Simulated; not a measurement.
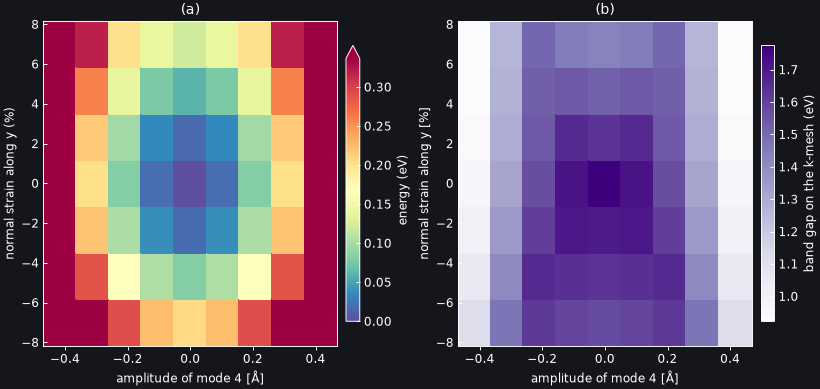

MgSe (Fm-3m, No. 225; 4 atoms in the cell). The energy is mapped over a normal mode and a strain (zone-centre modes of the 4-atom cell of this scan, which folds in the wave vector (0, 1/2, 1/2) of the primitive cell) (x, y and z along the cube axes). First axis: amplitude of mode 4 (75 cm⁻¹), largest displacement in the unstrained cell. Second axis: normal strain along y. Nothing is relaxed (the pattern is fixed in fractional coordinates). Grid: 9 × 7 points; 36 points were computed and 27 follow by symmetry. Points are written as (first, second). Energies: eV per cell, counted from the lowest grid point. All numbers below come from DFT PBEsol, scalar-relativistic, plane waves, PAW. Settings: cutoff 520 eV, k-mesh 8×8×6 in the order of the run's cell vectors, gaussian smearing 0.05 eV, no spin polarisation.

Panel (a) is the energy; panel (b) is the computed band gap on the k-mesh, in eV.

In the figure: one coloured cell a grid point, one colour for all values above the top of the scale.

How does the band gap on the k-mesh vary over the map, and what is it at the lowest grid point?

Answer. It runs from 0.92 eV at (−0.417 Å, 7.00 %) to 1.77 eV at (0.000 Å, 0.00 %). At the lowest grid point, (0.000 Å, 0.00 %), it is 1.77 eV.

| second ↓, first → | −0.417 | −0.313 | −0.208 | −0.104 | 0.000 | 0.104 | 0.208 | 0.313 | 0.417 |
| --- | --- | --- | --- | --- | --- | --- | --- | --- | --- |
| 7.00 | 0.92 | 1.27 | 1.51 | 1.45 | 1.43 | 1.45 | 1.51 | 1.27 | 0.92 |
| 4.67 | 0.93 | 1.28 | 1.53 | 1.54 | 1.52 | 1.54 | 1.53 | 1.28 | 0.93 |
| 2.33 | 0.94 | 1.29 | 1.54 | 1.66 | 1.64 | 1.66 | 1.54 | 1.29 | 0.94 |
| 0.00 | 0.97 | 1.32 | 1.57 | 1.72 | 1.77 | 1.72 | 1.57 | 1.32 | 0.97 |
| −2.33 | 1.01 | 1.36 | 1.61 | 1.71 | 1.70 | 1.71 | 1.61 | 1.36 | 1.01 |
| −4.67 | 1.06 | 1.41 | 1.66 | 1.65 | 1.64 | 1.65 | 1.66 | 1.41 | 1.06 |
| −7.00 | 1.12 | 1.47 | 1.62 | 1.59 | 1.58 | 1.59 | 1.62 | 1.47 | 1.12 |

The run behind this (4 atoms in its input) took 7.8 min on one thread of Arm Neoverse V2. Command: `dft run input.yaml --threads 1 --pin off --max-ram 2048MiB --backend cpu --events-out ev --progress --plain --runs-dir out`. The host was shared, so the time is rough. The program was a development build.
